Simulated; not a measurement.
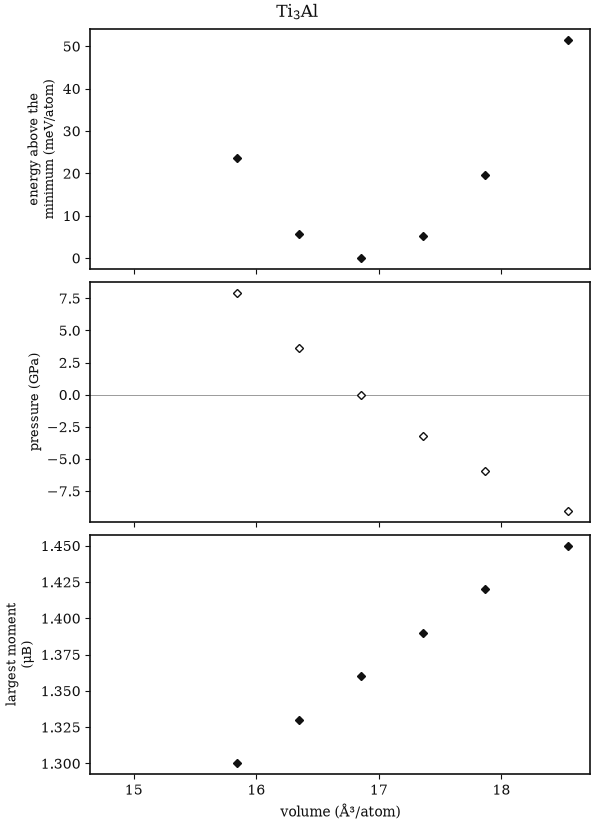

The figure shows the energy above the minimum, pressure and largest moment against volume for Ti₃Al, space group Fm-3m (No. 225).

Cell as given: a = 4.568 Å, b = 4.568 Å, c = 4.568 Å, α = 60.00°, β = 60.00°, γ = 60.00°; 4 atoms.

How it was computed, with an electronic-structure code: third-order Birch-Murnaghan fit to density functional energies at scaled volumes of the given relaxed cell, shape and atoms relaxed at each volume (as far as symmetry leaves them free); energies count from the fitted minimum; plane waves with PAW datasets, Γ-centred k mesh. Level: r2SCAN, collinear spin. The state reached is ferromagnetic.

wave cutoff 500 eV; k mesh 12×12×12; occupations Gaussian; smearing width 0.1 eV.

The points at volume 14.832 Å³/atom and 15.338 Å³/atom are left out of the plot. What values does the calculation give there?

```
volume (Å³/atom)  energy above the minimum (meV/atom)  pressure (GPa)  largest moment (μB)
          14.832                                105.3           18.45                 1.23
          15.338                                 56.2           12.81                 1.27
```

Note: state may not be the lowest.

Wall time of the runs with 4 atoms in the input, where recorded: r2SCAN single point (7 runs), 2.1 to 7.6 min each on one thread of AMD EPYC (Zen 3); r2SCAN cell relaxation, 3.3 min on one thread of Arm Neoverse V2. This isn't a like-for-like benchmark. The hosts were shared, so the times are rough. The program was a development build.
